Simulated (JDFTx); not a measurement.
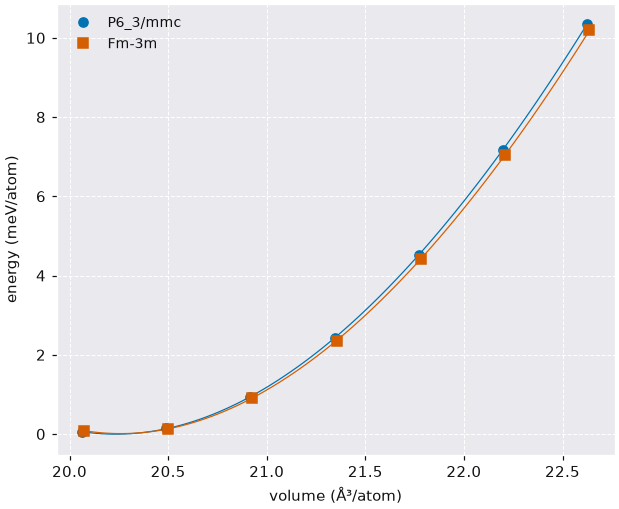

The picture above shows the energy against volume, with one curve for each structure, for Li. Each energy curve has its own zero, so the curves don't rank the structures.

How it was computed, with JDFTx 1.7.0 (patched build): plane-wave DFT, no spin polarisation; energies at scaled volumes of the given cell, shape and fractions fixed, counted from the fit's minimum, third-order Birch-Murnaghan fit. Level: PBE.

```tsv
setting	value
occupations	Fermi–Dirac
smearing width	0.05 eV
potentials	PseudoDojo SR PBE 0.5 standard
wave cutoff	1007 eV
```

Settings that differ: P6_3/mmc: density cutoff 8050 eV, k mesh 10×10×5; Fm-3m: density cutoff 4030 eV, k mesh 10×10×10.

Give the values behind the plot as a table.

P6_3/mmc:
```
volume (Å³/atom)  energy (meV/atom)
           20.06               0.06
           20.49               0.14
           20.92               0.94
           21.34               2.43
           21.77               4.52
           22.20               7.17
           22.62              10.34
```

Fm-3m:
```
volume (Å³/atom)  energy (meV/atom)
           20.07               0.07
           20.50               0.12
           20.93               0.90
           21.35               2.36
           21.78               4.42
           22.21               7.05
           22.64              10.20
```

Limits of the calculation: the atomic fractions, and in a volume scan the shape, are frozen while scaling, which makes layered, chain and framework solids too stiff.
